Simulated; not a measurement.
ZrO$_{2}$

Input

```
crystal:
  lattice:
    - [0.0, 2.535, 2.535]
    - [2.535, 0.0, 2.535]
    - [2.535, 2.535, 0.0]
  atoms:
    - { symbol: Zr, position: [-0.0627609569, 0.0, 0.0] }
    - { symbol: O, position: [0.25, 0.25, 0.25] }
    - { symbol: O, position: [0.75, 0.75, 0.75] }
basis:
  ecutwfc: 500
kpoints:
  mp_grid: { grid: [8, 8, 8] }
hamiltonian:
  xc: r2scan
scf:
  occupations: { method: gaussian, width: 0.05 }
output:
  forces: true
  stress: true
  eigenvalues: true
  write_density: true
  write_potential: true
  elf: true
  volumetric_format: npy
```

Command:

```sh
dft run input.yaml --threads 1 --pin off --max-ram 2560MiB --backend cpu --events-out ev --progress --plain --runs-dir out
```

Below, planes, directions and counts refer to the conventional cell (a = 3.59 Å, b = 5.07 Å, c = 3.59 Å, α = 90.00°, β = 90.00°, γ = 90.00°).

Space group Imm2; changed on purpose from its base cell (all Zr atoms moved +0.225 Å, as atom 1 towards its neighbour atom 1 (Zr) at 3.585 A); not relaxed (largest force 1.8 eV/Å); computed pressure about 9 GPa in this cell.

These are results of an electronic-structure code, DFT r2SCAN, scalar-relativistic, plane waves, PAW, not measurements.

Core electrons are frozen (PAW), and the valence fields are smoothed inside the atomic spheres.

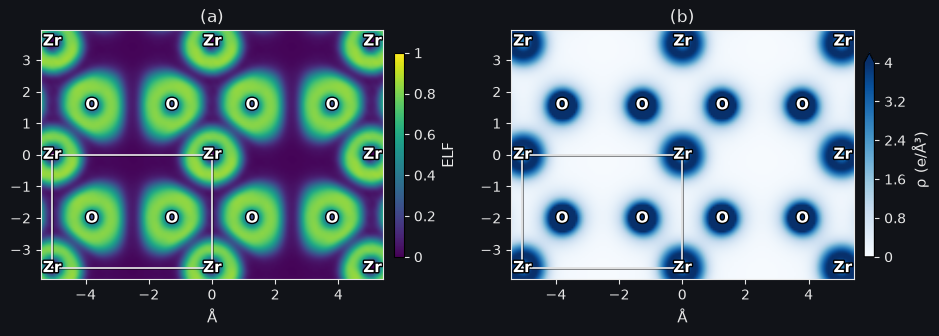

Figure 1. (a) ELF; (b) valence electron density on the (100) plane of the conventional cell.

> What does the map show?

The plane passes through Zr and O nuclei. Zr–O (2.02 Å): the density is about 0.84 e/Å³ at the midpoint; the ELF peaks at about 0.80 in the valence shell of O, 0.6 Å from its nucleus, and drops to about 0.25 between the two atoms (no localised pair shows between them). Between the atoms the lowest density in this plane is 0.02 e/Å³. The features right at Zr lie inside the PAW spheres, where the map follows smoothed inner orbitals and isn't to be read closely.

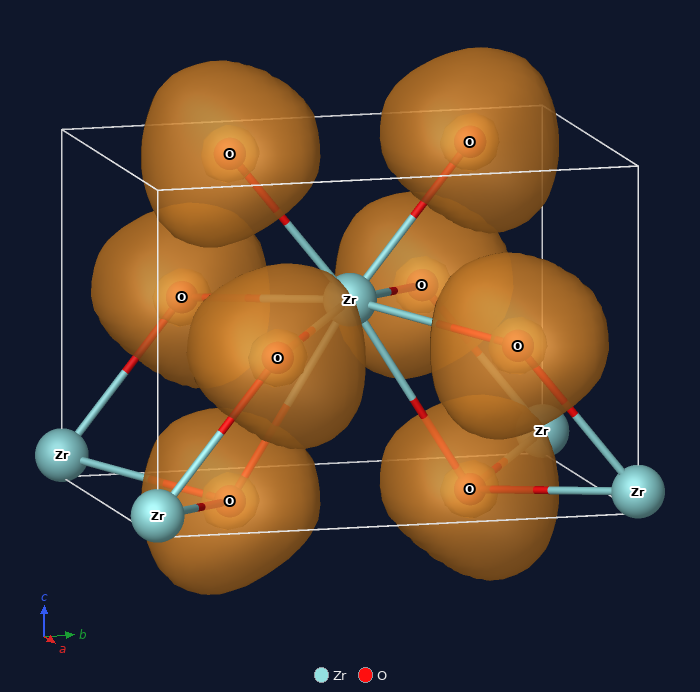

Figure 2. Isosurface of the electron localisation function at 0.6 (orange), seen slightly off an axis. Only the valence region is drawn (cores and ρ < 0.01 e/Å³ removed). Sticks mark near contacts.

> What do the ELF domains correspond to?

At this value the surface marks out four regions wrapped around O (the valence shell of each), counted in one cell of 6 atoms. Any copies at cell faces, edges or corners count once. Along the contacts the grid gives the following. Zr–O (2.21 Å): the ELF peaks at about 0.85 in the valence shell of O, 0.6 Å from its nucleus, and drops to about 0.15 between the two atoms (no shared electron pair shows on this line).

> Metal or insulator at this level of theory?

It is gapped, with a Kohn–Sham gap of 3.9 eV on the k-point mesh, an upper bound to the gap of this method.

The r2SCAN single point behind this (3 atoms in its input) took 15 s of wall time on one thread of AMD EPYC 7R43 (Zen 3), with a peak memory of 0.48 GiB. The host was shared with other jobs. The program was a development build.
